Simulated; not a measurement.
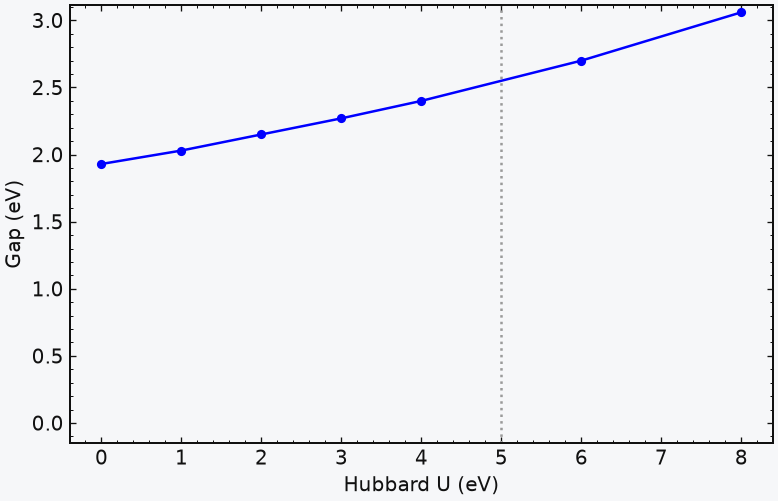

Band gap on the k mesh against U. One run is left out (dotted line).

System: BaTiO$_{3}$, space group P4mm, 5 atoms in the cell; a = 4.000 Å, c = 4.018 Å (tetragonal axes). A Hubbard U on Ti d is varied. Method: PBE, built-in PAW, no spin polarisation, no spin-orbit coupling, 7×7×7 k mesh, 420 eV cutoff, Fermi-Dirac smearing of 0.05 eV.

| U (eV) | gap (eV) |
| --- | --- |
| 0 | 1.93 |
| 1 | 2.03 |
| 2 | 2.15 |
| 3 | 2.27 |
| 4 | 2.40 |
| 6 | 2.70 |
| 8 | 3.06 |

Estimate the gap at U = 5 eV.

Answer. A parabola through the gapped points gives 2.55 eV; the run gives 2.54 eV.

The gap goes from 1.93 eV at U = 0 eV to 3.06 eV at U = 8 eV. For each eV of U it grows by 0.10 eV at first and by 0.18 eV at the end.

The k mesh misses the band edges, so the gap on the mesh is wider than the one along the path. LDA, GGA and most meta-GGA functionals understate gaps. The size of a U depends on the program's projectors, so values don't carry over to other programs.

Wall-clock times with 5 atoms in the input: PBE+U band structure (7 runs), 27 to 36 s each; PBE band structure, 31 s. They ran on 2 threads of Arm Neoverse N1. This isn't a like-for-like benchmark. The hosts were shared with other jobs. The program was a development build.
